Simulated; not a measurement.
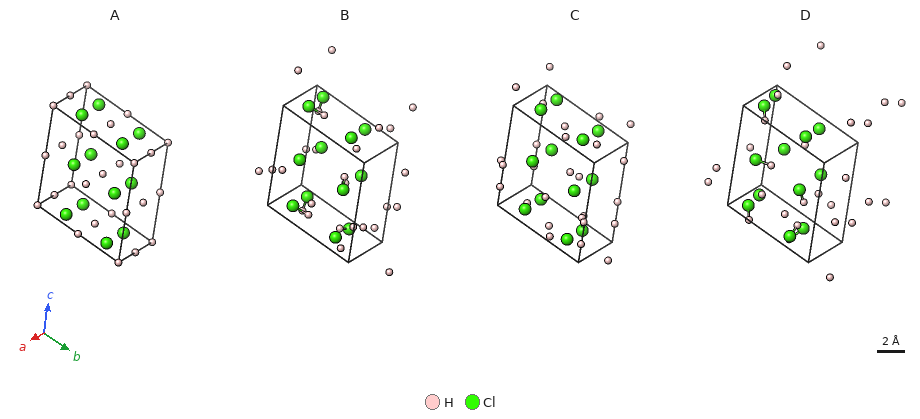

Molecular dynamics of a 16-atom cell of HCl (set up in Fmmm), 60 fs long. 4 frames in shuffled order; frame A is the first. The picture is a ball-and-stick view of the reduced simulation cell, seen slightly off an axis. Atoms are followed out of the cell. Bonds to atoms that aren't drawn are left out. Lengths and directions refer to the drawn axes.

Computed with DFT PBE+D3(BJ), scalar-relativistic, plane waves, PAW. Settings: plane-wave cutoff 420 eV; k-point mesh 2 × 2 × 2; Fermi-Dirac smearing 0.224 eV; volume 1.1 times that of the reference crystal; Langevin thermostat (NVT); set temperature 2600 K; time step 0.5 fs; friction 0.05 per fs.

Q: Put the frames in order of time.

A: A, C, B, D, at 0 fs, 12 fs, 23 fs, 60 fs; the root-mean-square distance from the start grows as 0.00, 0.91, 1.82, 2.71 Å. In the second half of the run the atoms are, in the root-mean-square, this far from where they began (common drift taken out): H 3.57 Å, Cl 0.78 Å. The potential energy sinks well below that of the force-free first frame, so the starting arrangement isn't stable at these settings: the atoms shift into a lower-energy one. Bond changes: 10 Cl–H bonds form between 10.5 fs and 36 fs; one H–H bond forms at about 17.5 fs; one H–H bond breaks at about 24 fs; 2 Cl–H bonds break between 26 fs and 30 fs.

The run took 2 min on 4 threads of Intel(R) Xeon(R) 6975P-C (Granite Rapids), with other jobs on the host, peak memory 0.73 GiB.
